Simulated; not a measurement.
Input

```
crystal:
  lattice:
    - [3.112861506, 0.0, 0.0]
    - [-1.556430753, 2.6958171426, 0.0]
    - [0.0, 0.0, 4.869841]
  atoms:
    - { symbol: Ta, position: [0.333496, 0.652913, 0.258896], spin: 0.501, spin_axis: [0.354, 0.354, 0.0] }
    - { symbol: Ta, position: [0.654374, 0.319892, 0.742156], spin: 0.501, spin_axis: [-0.354, -0.354, 0.0] }
    - { symbol: "N", position: [0.013984, 0.007417, 0.005971] }
hamiltonian:
  xc: { exchange: b88, correlation: pbe }
  pseudopotentials: { kind: paw }
magnetization:
  noncollinear: true
  spin_orbit: false
kpoints:
  mp_grid: { grid: [8, 8, 4] }
  band_path:
    path:
      - [[0.0, 0.0, 0.0], [0.5, 0.0, 0.0], [0.3333333333, 0.3333333333, 0.0], [0.0, 0.0, 0.0], [0.0, 0.0, 0.5], [0.5, 0.0, 0.5], [0.3333333333, 0.3333333333, 0.5], [0.0, 0.0, 0.5]]
      - [[0.5, 0.0, 0.5], [0.5, 0.0, 0.0]]
      - [[0.3333333333, 0.3333333333, 0.0], [0.3333333333, 0.3333333333, 0.5]]
    npoints: 14
scf:
  occupations: { method: gaussian, width: 0.025 }
  n_extra_bands: 7
output:
  forces: true
  stress: true
  eigenvalues: true
  fatbands: false
  write_density: true
  write_potential: true
  elf: true
  volumetric_format: npy
```

Launched as:

```sh
dft run input.yaml --threads 2 --pin off --max-ram 5120MiB --backend cpu --events-out ev --progress --plain --runs-dir out
```

Below, planes, directions and counts refer to the conventional cell (a = 3.11 Å, b = 3.11 Å, c = 4.87 Å, α = 90.00°, β = 90.00°, γ = 120.00°).

Space group P1; a structure from a database of computed crystals, not necessarily the ambient phase; changed on purpose from its base cell (atoms moved at random by about 0.05 A); not relaxed (largest force 0.8 eV/Å); the program warned that a starting moment wasn't kept.

Method: Kohn-Sham DFT of a periodic cell, BPBE, built-in PAW.

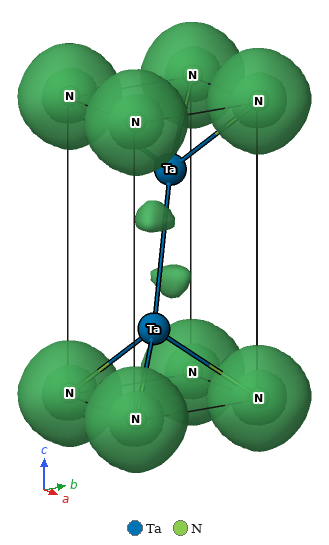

Ta2N. Isosurface of the electron localisation function at 0.7 (green), seen slightly off an axis. Only the valence region is drawn (cores and ρ < 0.01 e/Å³ removed). Sticks mark near contacts.

Core electrons are frozen (PAW), and the valence fields are smoothed inside the atomic spheres.

> Identify the bonds, lone pairs and shells in this picture.

At this value the surface marks out one region wrapped around N (its valence shell) and two pockets between the atoms, centred on no nucleus (multi-centre or interstitial), counted in one cell of 3 atoms. Regions shared between cells count once.

Values along some short contacts:
Ta–N (2.13 Å): the ELF peaks at about 0.80 in the valence shell of N, 0.6 Å from its nucleus, and drops to about 0.20 between the two atoms (no shared electron pair shows on this line). Ta–Ta (2.94 Å): the ELF is about 0.35 at the midpoint.

Timing: the BPBE band structure behind this (3 atoms in its input) took 72 s (wall time) on 2 threads of Arm Neoverse V1, with a peak memory of 0.64 GiB. The host was shared, and the program was a development build.
